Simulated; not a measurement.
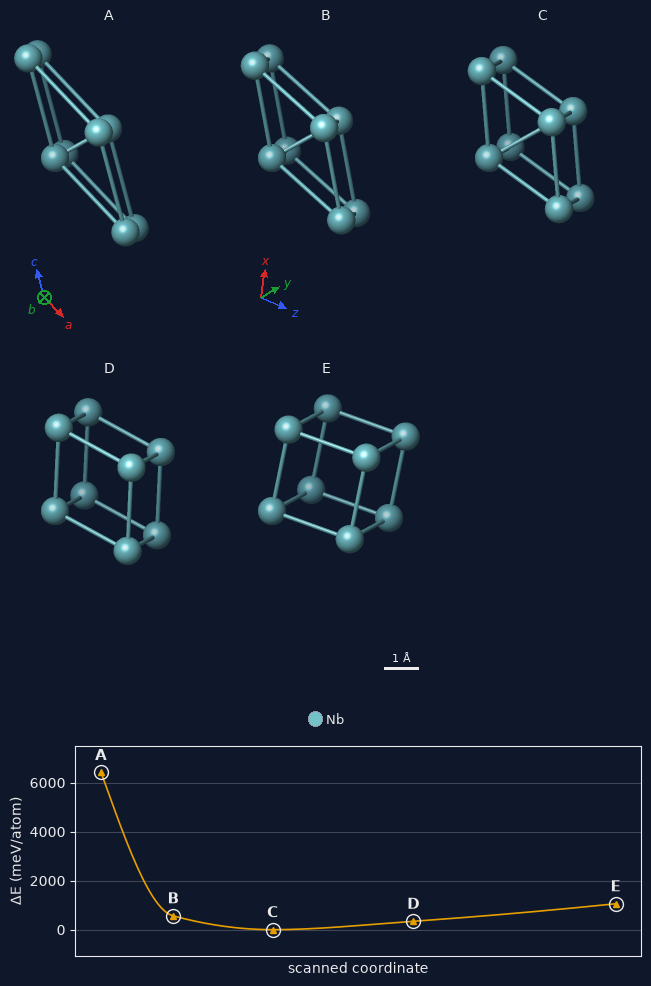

A scan of a crystal of Nb (Im-3m) along one coordinate. x, y and z are the Cartesian axes of the input. The picture is a ball-and-stick view of the cell of the calculation, seen slightly off an axis.

Theory: DFT r2SCAN, scalar-relativistic, plane waves, PAW. Set-up: plane-wave cutoff 500 eV; k-point mesh 22 × 22 × 22; occupations gaussian; smearing width 0.15 eV; no spin polarisation. Energies (free energies at the smearing named) are counted from the cell as listed in its source, which wasn't relaxed.

Which coordinate changes from frame to frame?

Answer. The ratio of the cell's length along [111] to its lengths across, counted as 1 for the reference, is changed at fixed volume (a trigonal path), with the atoms kept at their fractional coordinates. In the frames the relative ratio is 0.50 (A), 0.71 (B), 1.00 (C), 1.41 (D), 2.00 (E). The lowest computed point lies at the relative ratio 1.00 (0 meV/atom). The unrelaxed reference is under a pressure of −3.7 GPa. The distortion takes the space group from Im-3m to R-3m, except for Pm-3m at 2.00. At the relative ratio 2.00 the cell of the drawing goes a 2.882 → 2.641 Å, b 2.882 → 2.641 Å, c 2.882 → 2.641 Å, α 109.5° → 90.0°, β 109.5° → 90.0°, γ 109.5° → 90.0°.

Cost: 5 of the runs behind this (r2SCAN single point) took 2.6 to 11 s of wall time each (median 7.3 s), on one thread (processor not recorded). The program was a development build.
